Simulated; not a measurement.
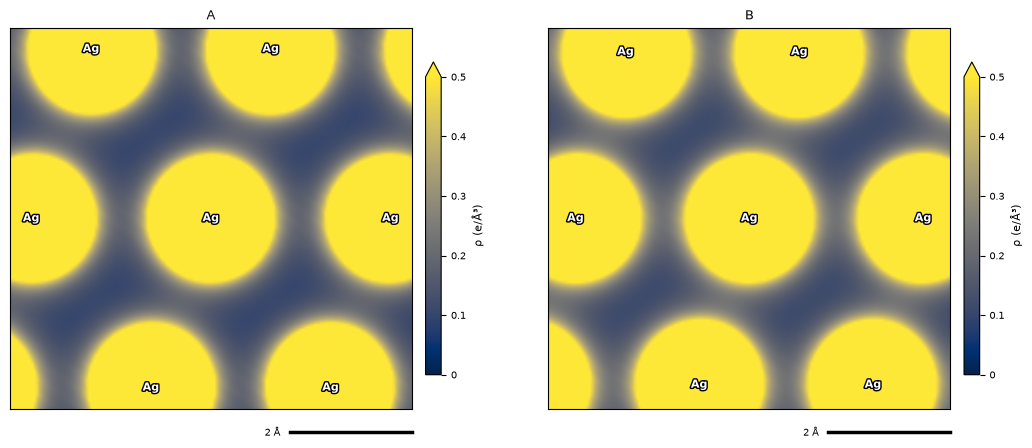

Ag. The valence electron density of two cells that differ in size and shape, on the (11̄0) plane of each (indices in the axes of the calculation cell), at one length scale and on one colour scale; one has 17.7 and the other 19.5 Å³ an atom.

Level of theory: DFT LDA, scalar-relativistic, plane waves, PAW.

In a PAW calculation such maps are meaningful between the atoms, not at the nuclei.

The larger cell:

```cif
data_structure
_symmetry_space_group_name_H-M 'P 1'
_symmetry_Int_Tables_number 1
_cell_length_a 2.9394
_cell_length_b 2.9394
_cell_length_c 2.9394
_cell_angle_alpha 109.471
_cell_angle_beta 109.471
_cell_angle_gamma 109.471
_cell_volume 19.55
loop_
_atom_site_label
_atom_site_type_symbol
_atom_site_fract_x
_atom_site_fract_y
_atom_site_fract_z
_atom_site_occupancy
Ag1 Ag 0.00000 0.00000 0.00000 1
```

The smaller cell: a = 2.845 Å, b = 2.845 Å, c = 2.845 Å, α = 110.85°, β = 110.85°, γ = 106.75°.

Which panel shows the smaller cell, and what does the compression change?

Panel B is the smaller cell, by 10 % in volume. From the larger cell to the smaller, the shortest Ag–Ag contact goes from 2.94 to 2.84 Å, and the density at its midpoint from 0.19 to 0.23 e/Å³; the pressure goes from −15 to −10 GPa.

Of two timed runs behind this (LDA single point), the shorter took 3.8 s of wall time and the longer 7.6 s, on one thread of AMD EPYC 7R43 (Zen 3). Launch command: `dft run input.yaml --threads 1 --pin off --max-ram 2560MiB --backend cpu --events-out ev --progress --plain --runs-dir out`. The hosts were shared, so the times are rough. The program was a development build.
